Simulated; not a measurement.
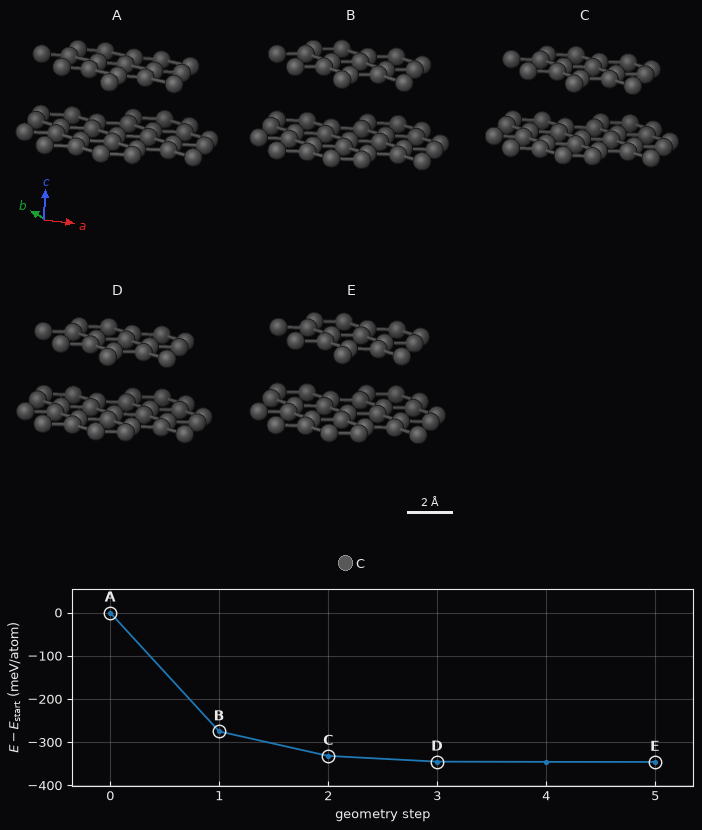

Frames of a relaxation of a crystal of C (set up in P1), marked on the history of the run. The picture is a ball-and-stick view of the atoms within 5.0 Å of the atom that moves most (axes of the 3 × 3 repeat of the cell, outlined in the plane, without the vacuum), seen slightly off an axis.

Case: all atoms moved at random, sigma 0.05 Å for each component, cell strained at random, sigma 0.1; relaxed back.

Level of theory: DFT LDA, scalar-relativistic, plane waves, PAW. Settings: plane-wave cutoff 420 eV; k-point mesh 18 × 18 × 1; occupations gaussian; smearing width 0.15 eV; no spin polarisation; cell and atoms relaxed; force threshold 0.01 eV/Å; at most 80 steps.

> What happens along the run?

The run was cut off at its time limit before the relaxation converged, so the last structure is only a point on the way. The energy falls by 346 meV per atom in 5 geometry steps. The largest force component goes from 6.8 to 0.029 eV/Å. The atom that moves furthest relative to the cell and the layer's centre is a C atom (0.26 Å at 57° to the normal (−c side)). In the plane the drawn cell goes a 7.798 → 7.339 Å (−5.9 %), b 7.537 → 7.341 Å (−2.6 %). Among the contacts that change: C–C 1.641 → 1.413 Å, C–C 1.331 → 1.412 Å, C–C 1.486 → 1.412 Å, C–C 1.451 → 1.412 Å. Bond angles that change, for instance: C–C–C 129.8° → 120.0°, C–C–C 110.5° → 120.0°, C–C–C 112.1° → 120.0°. The space group stays P1 (No. 1). Cost: 8.2 min on 2 threads of Intel(R) Xeon(R) Platinum 8259CL CPU @ 2.50GHz (Skylake/Cascade Lake), with other jobs on the host, peak memory 1.1 GiB. From step 0 to 1: a C atom moves most (0.31 Å), energy −275 meV per atom. From step 1 to 2: a C atom moves most (0.23 Å), energy −56.7 meV per atom. From step 2 to 3: a C atom moves most (0.11 Å), energy −13.3 meV per atom. From step 3 to 5: C atoms move most (0.14 Å), energy −0.7 meV per atom.

Limits of the set-up: without a dispersion correction the spacing of layers or molecules that only dispersion holds together is unreliable.
